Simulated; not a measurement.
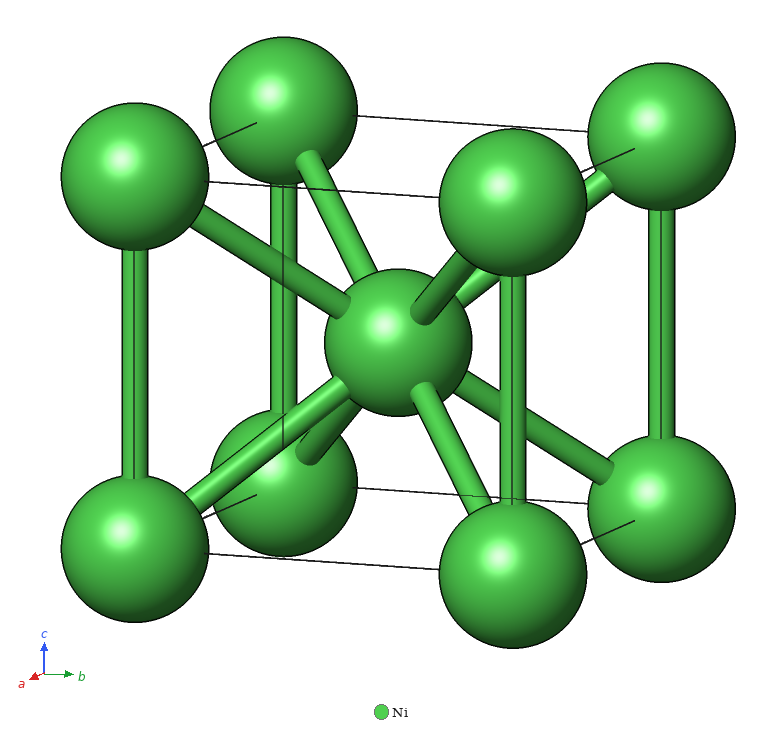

Ball-and-stick drawing of the structure, looking slightly off an axis. Atoms at the boundary of the conventional unit cell (the box) are drawn once for each face, edge or corner they touch.

Cell parameters: a = 2.96 Å, b = 2.96 Å, c = 2.76 Å, α = 90.00°, β = 90.00°, γ = 90.00°.

Question: Determine the atoms per cell.

Answer: 2 (nickel), counting shared atoms by their share.

Question: Which Bravais lattice does it have?

Answer: Body-centred tetragonal.

Question: What space-group symmetry does the structure have?

Answer: I4/mmm (No. 139), with Ni on 2a.

The structure was taken from a structure listed in the Materials Project. The cell was then strained or its atoms displaced on purpose. A calculation with the program used it as input.

At this level of theory the cell isn't at rest (stretched, at -23 GPa), so its distances can differ from those at equilibrium, the more so the softer the solid.

Cost: the PBEsol single point behind this took 73 s (wall time) on one thread of virtual AMD Turin (Zen 5), with a peak memory of 0.89 GiB. The host was shared, and the program was a development build.
